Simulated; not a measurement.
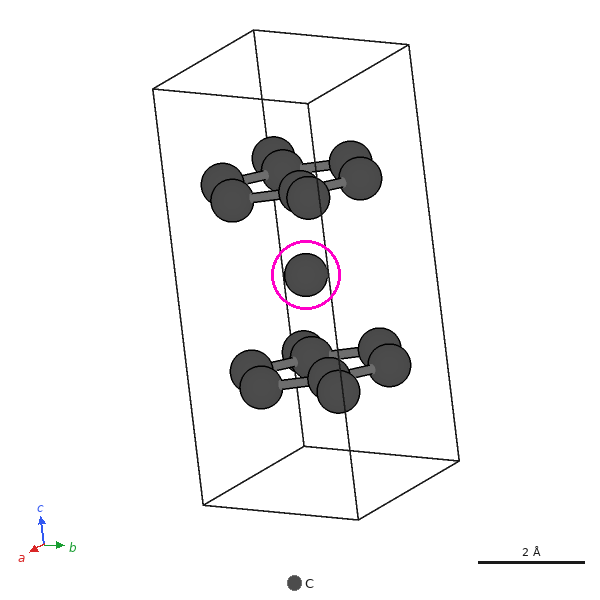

Crystal structure, ball-and-stick style, seen slightly off an axis. Thin lines show the supercell, with boundary atoms drawn in all their periodic places. The host is C, in a cell of 16 sites, and the cell is neutral. A ring marks the defect's site.

Question: What kind of defect was put in?

Answer: An interstitial carbon atom. It has no bonds drawn to it.

The atoms were relaxed in the host's cell with DFT PBE, scalar-relativistic, plane waves, PAW.

Time and hardware: the PBE relaxation behind this (17 atoms in its input) took 2.4 s of wall time on 4 threads of Arm Neoverse V2, with a peak memory of 0.32 GiB. The machine was shared, and the program was a development build.
